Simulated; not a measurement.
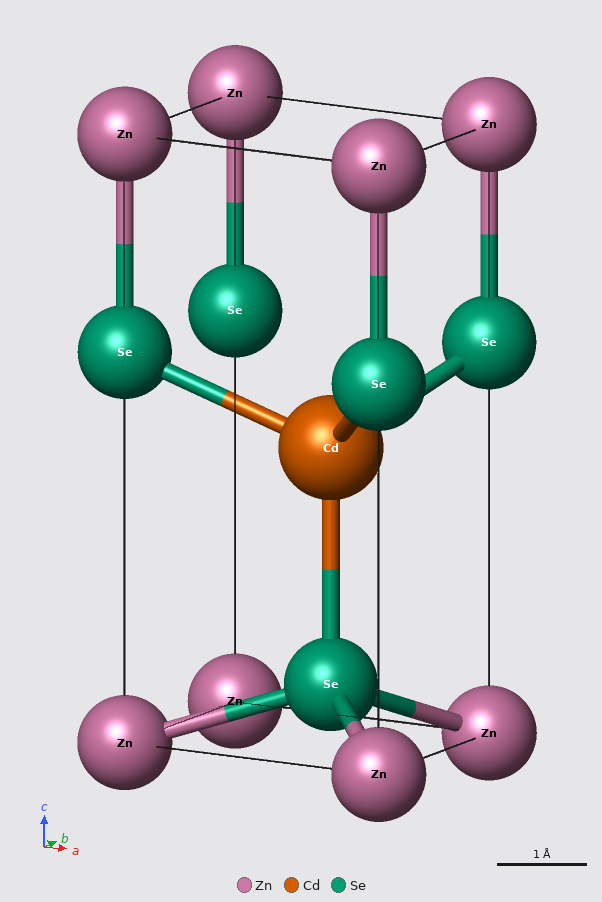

A ball-and-stick rendering, viewed slightly off an axis. Thin lines show the conventional unit cell, with boundary atoms drawn in all their periodic places.

Lattice: a = 4.22 Å, b = 4.22 Å, c = 6.93 Å, α = 90.00°, β = 90.00°, γ = 120.00°.

What is the formula unit?

Answer. ZnCdSe2. The cell holds 1 Zn, 1 Cd, 2 Se, counting shared atoms by their share.

Which of the 230 space groups is it?

Answer. P3m1 (No. 156), with Zn on 1a, Cd on 1c, Se on 1c and Se on 1a.

What are the neighbours of Cd?

Answer. Four Se in a tetrahedral arrangement at about 2.6 to 2.7 Å.

Does the bonding give isolated units, chains, sheets or a framework?

Answer. The bonds build a three-dimensional framework.

Origin of the cell: a structure listed in the Materials Project. Earlier steps of the study may have refined or changed the cell and positions. It went into a calculation with the program.

Timing: the PBE single point behind this (4 atoms in its input) needed 8.2 s (wall time) on one thread of Arm Neoverse V2, with a peak memory of 0.37 GiB. The host was shared, and the program was a development build.
